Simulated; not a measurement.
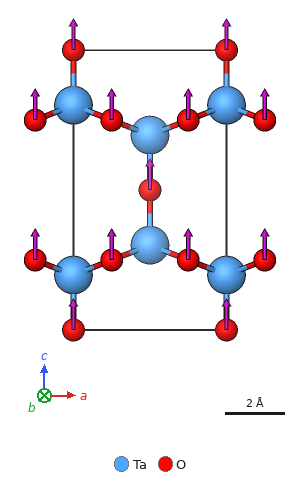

Solid Ta$_{2}$O$_{5}$ (I4/mmm): the whole O sublattice is shifted rigidly, towards the nearest copy of atom 1 (Ta) at 1.884 Å, all else fixed. The picture shows the reference cell. The purple arrows give the direction of positive displacement. A ball-and-stick model of the conventional cell (2 times the calculation's cell), seen along the b axis. Lengths and directions refer to the drawn axes.

Level of theory: DFT PBEsol, scalar-relativistic, plane waves, PAW. Set-up: plane-wave cutoff 420 eV; k-point mesh 8 × 8 × 8; occupations gaussian; smearing width 0.05 eV; no spin polarisation. Energies (free energies at the smearing named) are counted from the relaxed crystal.

The input:
```yaml
crystal:
  lattice:
    - [-2.6203667672, 2.6203667672, 4.7914434112]
    - [2.6203667672, -2.6203667672, 4.7914434112]
    - [2.6203667672, 2.6203667672, -4.7914434112]
  atoms:
    - { symbol: Ta, position: [0.1966381746, 0.1966381746, 0.0] }
    - { symbol: Ta, position: [0.8033618254, 0.8033618254, 0.0] }
    - { symbol: O, position: [0.0, 0.0, 0.0] }
    - { symbol: O, position: [0.5, 0.0, 0.0] }
    - { symbol: O, position: [0.0, 0.5, 0.0] }
    - { symbol: O, position: [0.0, 0.0, 0.5] }
    - { symbol: O, position: [0.5, 0.5, 0.5] }
basis:
  ecutwfc: 420
kpoints:
  mp_grid: { grid: [8, 8, 8] }
hamiltonian:
  xc: pbesol
scf:
  occupations: { method: gaussian, width: 0.05 }
output:
  forces: true
  stress: true
  eigenvalues: true
  write_density: true
  write_potential: true
  elf: true
  volumetric_format: npy
```

Launched with:
```bash
dft run input.yaml --threads 2 --pin off --max-ram 5120MiB --backend cpu --events-out ev --progress --plain --runs-dir out
```

Q: Give the energy at each point (the displacement: −0.1000, −0.0750, −0.0500, −0.0250, 0.0000, 0.0125, 0.0250, 0.0375, 0.0500, 0.0625, 0.0750, 0.0875, 0.1000 Å).

A:
| displacement (Å) | ΔE (meV/cell) |
| --- | --- |
| −0.1000 | 265.2 |
| −0.0750 | 147.0 |
| −0.0500 | 64.6 |
| −0.0250 | 16.0 |
| 0.0000 | 0.0 |
| 0.0125 | 4.0 |
| 0.0250 | 16.0 |
| 0.0375 | 36.2 |
| 0.0500 | 64.6 |
| 0.0625 | 101.5 |
| 0.0750 | 147.0 |
| 0.0875 | 201.5 |
| 0.1000 | 265.2 |

Points that are alike by symmetry were computed once.

The lowest computed point lies at the displacement 0.00 Å (0.0 meV/cell). At the ends of the scan the energy is 265.2 meV/cell (−0.10 Å) and 265.2 meV/cell (0.10 Å). A fit over the points gives a curvature at zero of about 51 eV/Å² per cell. The well is symmetric. At the highest point the shortest interatomic distance is 1.78 Å, against 1.88 Å in the reference. The distortion takes the space group from I4/mmm to I4mm.

Run times: 9 of the runs behind this (PBEsol single point; inputs of 7 atoms) took 3.9 to 20 s of wall time each (median 3.9 s), on 2 threads of AMD EPYC 9R45 (Zen 5) or Arm Neoverse N1. The hosts were shared with other jobs. The program was a development build.
